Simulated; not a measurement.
Cell and atoms:

```xyz
6
Lattice="3.2694 0.0000 0.0000 -1.6347 2.8314 0.0000 0.0000 0.0000 13.6204" Properties=species:S:1:pos:R:3 pbc="T T T"
W     1.6347    0.9438   10.2153
W     0.0000    1.8876    3.4051
Se    0.0000    1.8876   11.8910
Se    1.6347    0.9438    5.0808
Se    0.0000    1.8876    8.5396
Se    1.6347    0.9438    1.7294
```

What would you see if this were drawn?

Answer. The material is WSe$_{2}$. The structure has P6_3/mmc (No. 194) symmetry and a primitive hexagonal lattice. Among the common structure types it is 2H molybdenite (MoS₂) type. It has 6 atoms to the cell (2 W, 4 Se). The polyhedra are WSe6 trigonal prisms; they share edges. W is coordinated by six Se in a trigonal prismatic arrangement at 2.52 Å. Se is coordinated by three W in a trigonal pyramidal arrangement at 2.52 Å. Some metal-metal contacts may not be counted. The contacts within bonding distance build WSe2 layers parallel to (001).

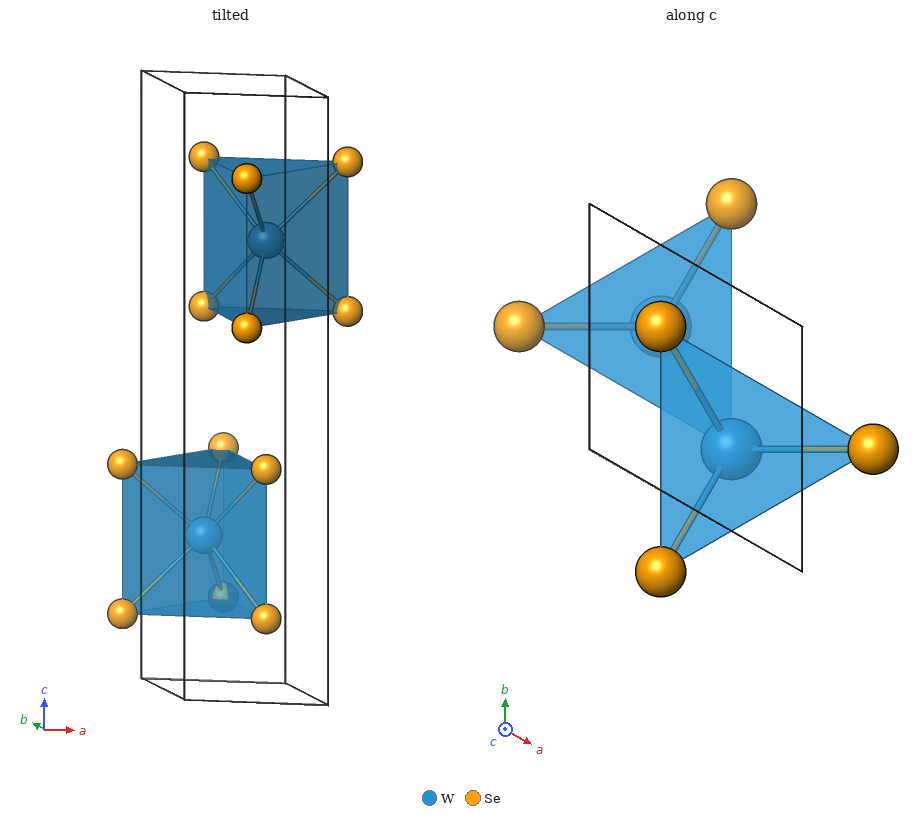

Crystal structure, polyhedral style, seen slightly off an axis and along the c axis. The parallelepiped is the conventional unit cell. A few atoms beyond the faces are included.

The cell started as a structure listed in the Materials Project. Later steps of the study changed the cell or its atoms. It went into a calculation with the program.

The run behind this (6 atoms in its input, 2 SCF iterations) needed 38 s of wall time on one thread of Arm Neoverse V2, with a peak memory of 0.48 GiB. Command: `dft run input.yaml --threads 1 --pin off --max-ram 2560MiB --backend cpu --events-out ev --progress --plain --runs-dir out`. The host was shared with other jobs. The program was a development build.
